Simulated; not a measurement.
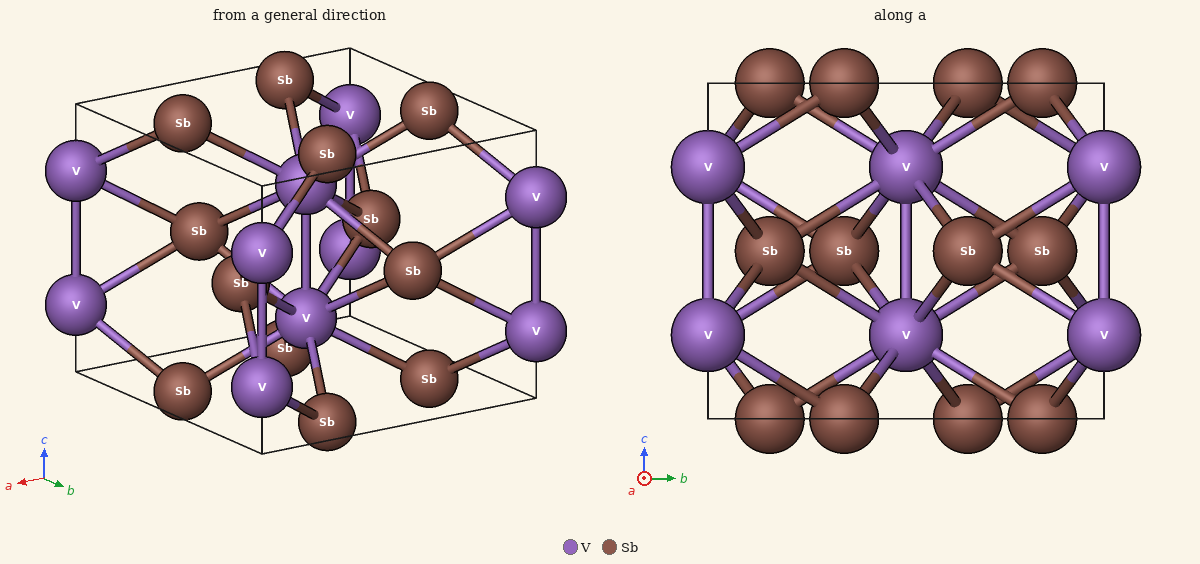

This ball-and-stick model is shown from a general direction and along the a axis. The wireframe shows the conventional unit cell.

Edges and angles: a = 6.570 Å, b = 6.570 Å, c = 5.571 Å, α = 90.00°, β = 90.00°, γ = 90.00°.

> What ratio of elements does the structure have?

VSb₂. The cell holds 4 V, 8 Sb, counting shared atoms by their share.

> Give the crystal system and centring.

Body-centred tetragonal.

> Which of the 230 space groups is it?

I4/mcm (No. 140), with V on 4a and Sb on 8h.

Its origin is a measured structure from the Crystallography Open Database. Earlier steps of the study may have refined or changed the cell and positions. It was run through an electronic-structure code as a DFT input.

Timing: the PBE band structure behind this (6 atoms in its input) took 6.6 s (wall time) on 4 threads of Arm Neoverse V1, with a peak memory of 0.62 GiB. The host was shared, and the program was a development build.
